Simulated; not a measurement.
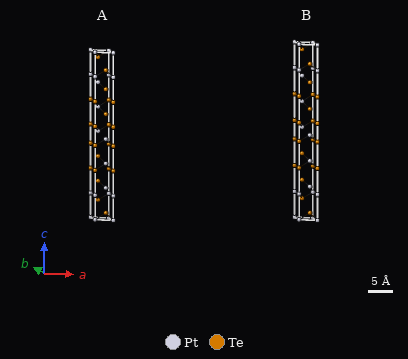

Two geometries of crystalline Te4Pt3 (set up in R-3m), drawn at one scale. One is the start of a relaxation, the other its converged end. A ball-and-stick model of the conventional cell (3 times the calculation's cell), seen slightly off an axis. Lengths and directions refer to the drawn axes.

Method: Kohn-Sham DFT of a periodic cell, r2SCAN, built-in PAW. (plane-wave cutoff 500 eV; k-point mesh 8 × 8 × 8; occupations fermi-dirac; smearing width 0.05 eV; no spin polarisation; cell and atoms relaxed; force threshold 0.01 eV/Å; at most 40 steps)

### Which of the two is the end point?

Structure B is the relaxed one. The run lets cell and atoms move. The largest moves relative to the cell, 0.15 Å, are those of Te atoms. By element the largest moves are Te 0.15 Å, Pt 0.03 Å. Cell: a = b 3.988 → 4.005 Å (+0.4 %), c 35.390 → 37.057 Å (+4.7 %). Volume +5.6 %. Among the contacts that change: Pt–Te 2.637 → 2.614 Å, Pt–Te 2.672 → 2.694 Å. The space group stays R-3m (No. 166). After 5 accepted moves (6 points after the start) the energy has fallen by 0.122 eV per cell of the calculation. The largest force component goes from 0.66 to 0.0017 eV/Å. Pressure: 1.68 GPa at the start and 0.01 GPa at the end. The SCF was repeated once at an unchanged geometry on a basis and grid sized afresh for the cell, which shifted the energy by 2.4 meV per cell of the calculation at most. Cost: 3.2 min on 4 threads of AMD EPYC (Zen 3), with other jobs on the host, peak memory 1.4 GiB.

Limits of the set-up: without a dispersion correction the spacing of layers or molecules that only dispersion holds together is unreliable.
